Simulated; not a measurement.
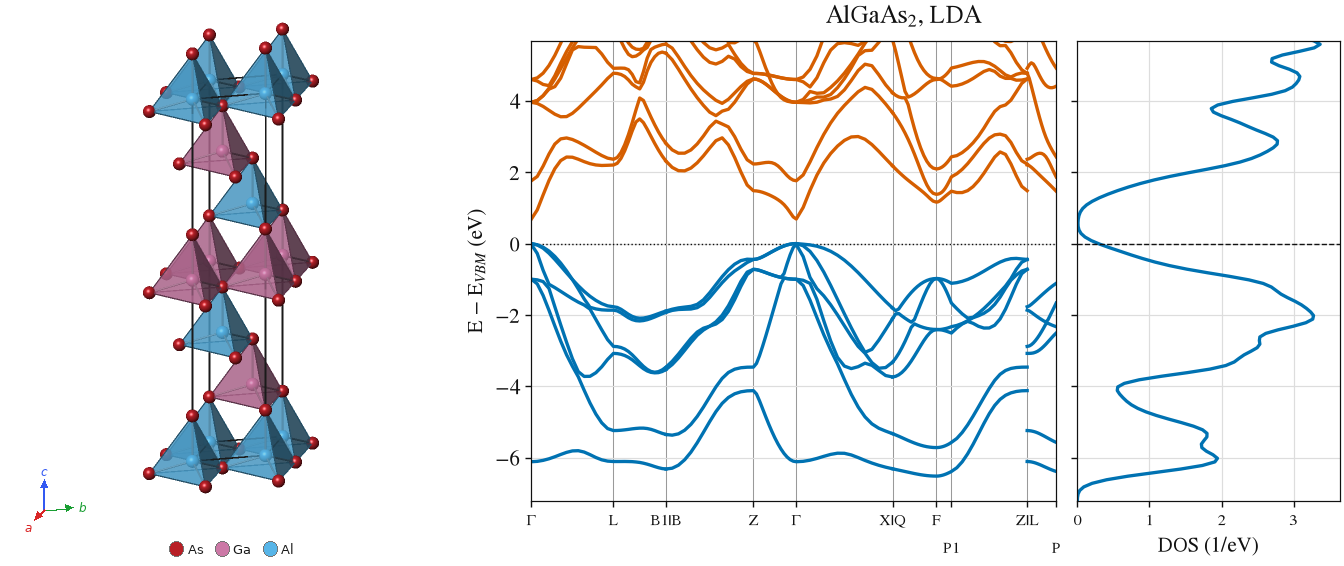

Band structure and density of states, beside the structure. Energies are counted from the top of the valence band. The DOS curve is built from the levels of the k mesh with Gaussians 0.55 eV wide, which also blur the band edges; ripples of that width can come from the mesh.

Structure: AlGaAs$_{2}$, space group R3m, 4 atoms in the primitive cell; a = 4.011 Å, c = 19.638 Å (hexagonal axes).

LDA, built-in PAW, no spin polarisation, no spin-orbit coupling, 8×8×8 k mesh, 420 eV cutoff.

> What does the band structure say about the gap?

A semiconductor. The gap along this path is 0.69 eV and direct: both edges lie at Γ.

> What are the direct gaps at P, L and Γ?

The direct gaps are 2.58 eV at P, 3.97 eV at L and 0.69 eV at Γ.

Spin-orbit coupling is left out, which matters for As. The PAW data sets were made with another functional. LDA, GGA and most meta-GGA functionals understate gaps. The cell comes from a database of computed structures, and whether it is the stable form of this composition wasn't checked. In reduced coordinates of the cell that was run, L is (0.5, 0, 0), B1 is (0.5, 0.188, −0.188), B is (0.812, 0.5, 0.188), Z is (0.5, 0.5, 0.5), X is (0.344, 0, −0.344), Q is (0.656, 0.344, 0), F is (0.5, 0.5, 0), P1 is (0.656, 0.656, 0.188) and P is (0.812, 0.344, 0.344).

Time and hardware: the LDA band structure behind this (4 atoms in its input) needed 16 s (wall time) on 2 threads of Intel Xeon 6975P-C (Granite Rapids), with a peak memory of 0.48 GiB. Command: `dft run input.yaml --threads 2 --pin off --max-ram 5632MiB --backend cpu --events-out ev --progress --plain --runs-dir out`. The host was shared, and the program was a development build.
